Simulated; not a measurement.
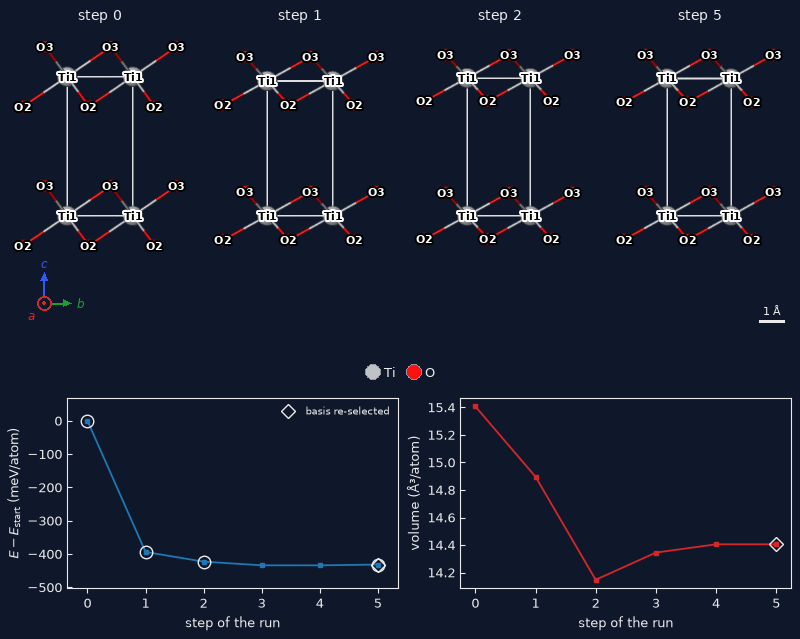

Frames of a relaxation of crystalline TiO$_{2}$ (a generated structure, set up in P-3m1) (coarse preliminary run), marked on the history of the run. A ball-and-stick model of the cell of the calculation, seen along the a axis.

Case: S → O, Zr → Ti on all its sites, cell and atoms relaxed.

Computed with DFT PBE, scalar-relativistic, plane waves, PAW. Set-up: plane-wave cutoff 420 eV; k-point mesh 6 × 6 × 4; occupations gaussian; smearing width 0.1 eV; no spin polarisation; cell and atoms relaxed; force threshold 0.05 eV/Å; at most 60 steps.

Q: What happens along the run?

A: The largest moves relative to the cell, 0.23 Å, are those of O2 and O3. O3 goes along −c. Ti stays in place. Cell: a = b 3.076 → 2.993 Å (−2.7 %), c 5.641 → 5.569 Å (−1.3 %). Volume −6.5 %. Among the contacts that change: Ti1–O2 2.148 → 1.978 Å, Ti1–Ti1 3.076 → 2.993 Å. Among the angles between lasting bonds that change: Ti1–O3–Ti1 91.4° → 98.3°, O2–Ti1–O3 88.6° → 81.7°, O2–Ti1–O2 91.4° → 98.3°. The space group stays P-3m1 (No. 164). Over 4 accepted moves (5 points after the start) the energy falls by 431 meV per atom. Largest force component: 4 eV/Å at the start, 0.0039 eV/Å at the end. The pressure goes from −24.83 to −0.28 GPa. The SCF was repeated once at an unchanged geometry on a basis and grid sized afresh for the cell, which shifted the energy by 2.4 meV per atom at most. The run took 4.4 s on 1 thread of Intel(R) Xeon(R) 6975P-C (Granite Rapids) (shared host), peak memory 0.35 GiB. Energy changes below include the shifts from bases selected anew. From step 0 to 1: O atoms move most (0.19 Å), volume −3.3 %, energy −394 meV per atom. From step 1 to 2: O atoms move most (0.06 Å), volume −5.0 %, energy −29.1 meV per atom. From step 2 to 5: O atoms move most (0.03 Å), volume +1.8 %, energy −8.8 meV per atom.

```json
{"step": "0", "E − E(0), meV/atom": "0.00", "largest force component, eV/Å": "4.0286", "pressure, GPa": "-24.83", "volume, Å³/atom": "15.407", "note": ""}
{"step": "1", "E − E(0), meV/atom": "-393.64", "largest force component, eV/Å": "0.9071", "pressure, GPa": "-10.50", "volume, Å³/atom": "14.896", "note": ""}
{"step": "2", "E − E(0), meV/atom": "-422.71", "largest force component, eV/Å": "0.7336", "pressure, GPa": "6.81", "volume, Å³/atom": "14.147", "note": ""}
{"step": "3", "E − E(0), meV/atom": "-433.68", "largest force component, eV/Å": "0.0872", "pressure, GPa": "-0.70", "volume, Å³/atom": "14.345", "note": ""}
{"step": "4", "E − E(0), meV/atom": "-433.84", "largest force component, eV/Å": "0.0041", "pressure, GPa": "0.04", "volume, Å³/atom": "14.405", "note": ""}
{"step": "5", "E − E(0), meV/atom": "-431.46", "largest force component, eV/Å": "0.0039", "pressure, GPa": "-0.28", "volume, Å³/atom": "14.405", "note": "same geometry, new basis"}
```
